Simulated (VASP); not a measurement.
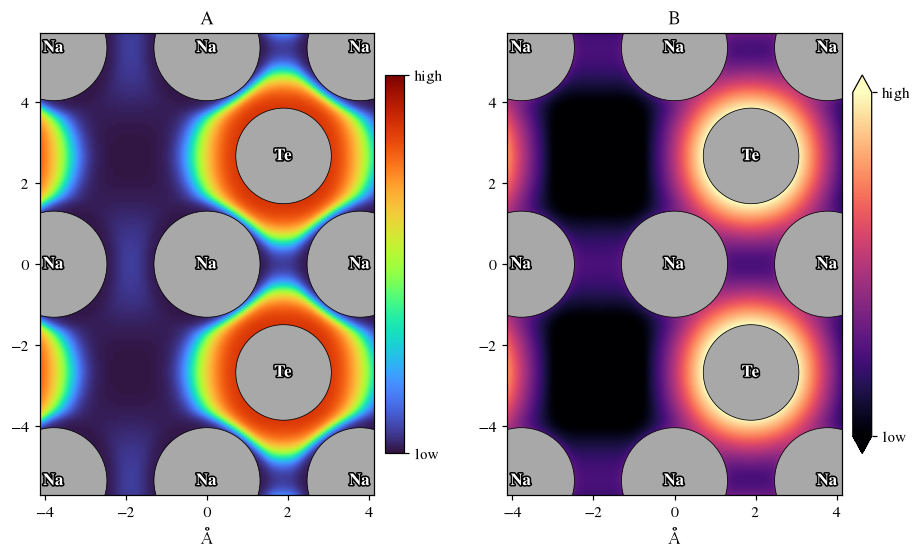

Na₂Te: 2 fields on the (011) plane of the conventional cell, with unlabelled colour scales. Grey discs cover the atomic cores.

Space group Fm-3m; started from the measured structure prototype, which need not be the ambient phase; changed on purpose from its base cell (hydrostatic strain +3.8%).

These are results of VASP, DFT, PBE, plane waves, PAW, not measurements.

The panels show electron localisation function and valence pseudo-density in some order. Assign them.

Answer. Panel A: electron localisation function. Panel B: valence pseudo-density. From the grid: Na–Te (3.27 Å): the density is about 0.13 e/Å³ at the midpoint, with its minimum of 0.06 e/Å³ about 1.2 Å from Na; the ELF is about 0.75 at the midpoint.

The PBE single point behind this (3 atoms in its input) needed 30 s on one MPI rank of Intel Xeon Platinum 8488C. Command: `mpirun -np 1 vasp_std`. The host was shared with other jobs, which can slow a run.
